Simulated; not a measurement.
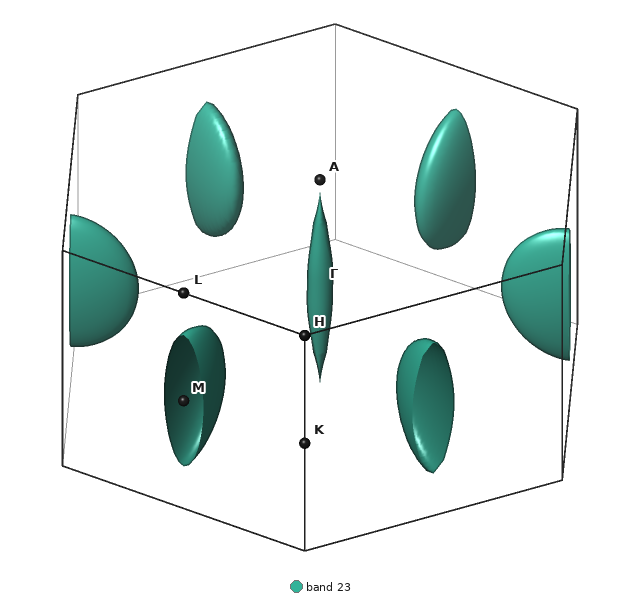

Constant-energy surfaces of CaZn₂P₂ (space group P-3m1, No. 164), 0.20 eV above the conduction-band minimum (one colour a band).

Level of theory: DFT PBEsol, scalar-relativistic, plane waves, PAW; levels and slopes on a dense k mesh at the converged density. No spin polarisation. The levels come from a k mesh of 24×24×14 points. Cell and positions as given, without relaxation (residual pressure −3 GPa).

Masses come from a second pass at points close to the extrema; at the energies drawn a band may no longer be parabolic.

> Where are the valleys, how many are there, and what are their masses?

Band 23 forms the conduction edge. Within this energy: three equivalent minima at M, principal masses 0.13, 1.10 and 1.19 mₑ; one minimum at Γ, 0.14 eV above the edge, nearly flat in one direction, with masses 0.15 and 0.15 mₑ across.

> And the gap?

The gap is indirect, 0.79 eV at this level of theory (semilocal functionals give gaps that are too small, and can reorder valleys that lie close).

Where one band's surface lies inside another's, the outer one hides all or part of it.

Spin-orbit coupling, left out here, can split bands that meet at an edge and change their masses.

Cost: 98 s on 2 threads of Arm Neoverse N1 (shared host), peak memory 1.1 GiB.
